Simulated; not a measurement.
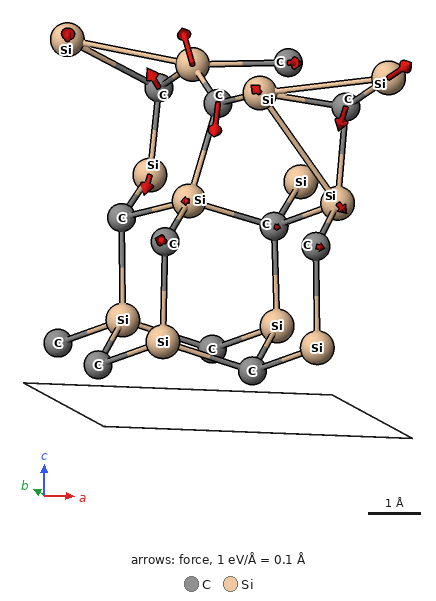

Starting geometry of a slab of composition SiC (cut from the F-43m phase) with the computed forces as red arrows. The picture is a ball-and-stick view of the cell of the calculation, outlined in the plane, without the vacuum (origin shifted), seen slightly off an axis.

Case: upper atoms moved at random (sigma 0.25 Å), then relaxed. The slab is the (1 1 1) face of SiC. 8 atoms are held fixed.

The calculation used an electronic-structure code, DFT r2SCAN, scalar-relativistic, plane waves, PAW. Set-up: plane-wave cutoff 500 eV; k-point mesh 5 × 5 × 1; occupations gaussian; smearing width 0.05 eV; no spin polarisation; dipole correction; atoms relaxed in a fixed cell; force threshold 0.02 eV/Å; at most 90 steps.

Question: What follows when this structure is relaxed?

Answer: It isn't relaxed: the largest force vector, on a Si atom, is 12.18 eV/Å. The final displacements follow the starting forces only in part (cosine between the two patterns 0.39). After 9 geometry steps the energy has fallen by 9.194 eV per cell of the calculation. Largest force component left free by the constraints: 10 eV/Å at the start, 0.0058 eV/Å at the end. The atom that moves furthest is a C atom (0.73 Å at 73° to the normal (+c side)). Largest moves by element: C 0.73 Å, Si 0.40 Å. The lattice vectors keep their values. Near-neighbour distances that change, for instance: C–Si 2.851 → 1.893 Å, Si–Si 3.699 → 3.083 Å, Si–Si 2.516 → 3.128 Å, Si–Si 3.651 → 3.080 Å. New near contacts form, among them: C–Si (2.85 → 1.89 Å). Among the angles between lasting bonds that change: Si–C–Si 74.7° → 115.1°, C–Si–C 78.5° → 118.6°, Si–C–Si 143.1° → 116.2°.

Run time: the r2SCAN relaxation behind this (24 atoms in its input) took 8.1 min of wall time on 4 threads of Arm Neoverse V2, with a peak memory of 2.8 GiB. Command: `dft run input.yaml --threads 4 --pin off --max-ram 10240MiB --backend cpu --events-out ev --progress --plain --runs-dir out`. The host was shared, and the program was a development build.
